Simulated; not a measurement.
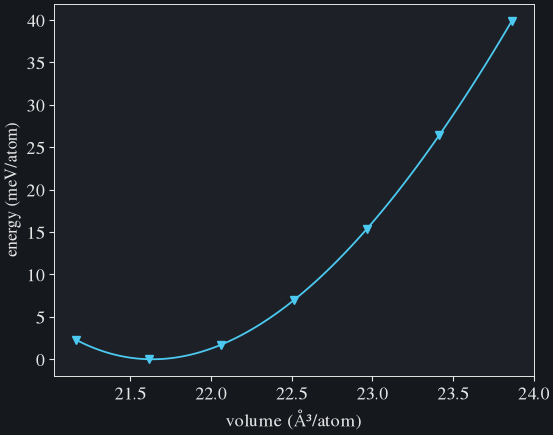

Plotted: energy against volume.

Computed with an electronic-structure code: plane-wave DFT, collinear spins; energies at scaled volumes of the given cell, shape and fractions fixed, counted from the fit's minimum, third-order Birch-Murnaghan fit. Level: PBEsol, collinear spin.

### For which of these solids was it computed?
A. EuAl₂Ge₂, P-3m1 (No. 164)
B. NiPt, P4/mmm (No. 123)
C. Ni, P6_3/mmc (No. 194)

A, EuAl₂Ge₂: energy from 0.01 meV/atom to 39.88 meV/atom, V0 21.64 Å³/atom, B0 68.1 GPa. The others give: NiPt, energy from 0.05 meV/atom to 61.02 meV/atom, V0 12.85 Å³/atom, B0 252 GPa; Ni, energy from 0.30 meV/atom to 35.83 meV/atom, V0 10.42 Å³/atom, B0 227 GPa.

For EuAl₂Ge₂, limits of the calculation: the atomic fractions, and in a volume scan the shape, are frozen while scaling, which makes layered, chain and framework solids too stiff.

For Ni, limits of the calculation: the atomic fractions, and in a volume scan the shape, are frozen while scaling, which makes layered, chain and framework solids too stiff.

For NiPt, limits of the calculation: spin-orbit coupling left out, heavy elements; the atomic fractions, and in a volume scan the shape, are frozen while scaling, which makes layered, chain and framework solids too stiff.

Run times: 3 timed runs behind this (PBEsol equation of state; inputs of 2 to 5 atoms) needed 45 s to 2.5 min of wall time each, on 1 to 2 threads of Intel Xeon Platinum 8375C (Ice Lake) or Intel Xeon at 2.3 GHz. The hosts were shared with other jobs. The program was a development build.
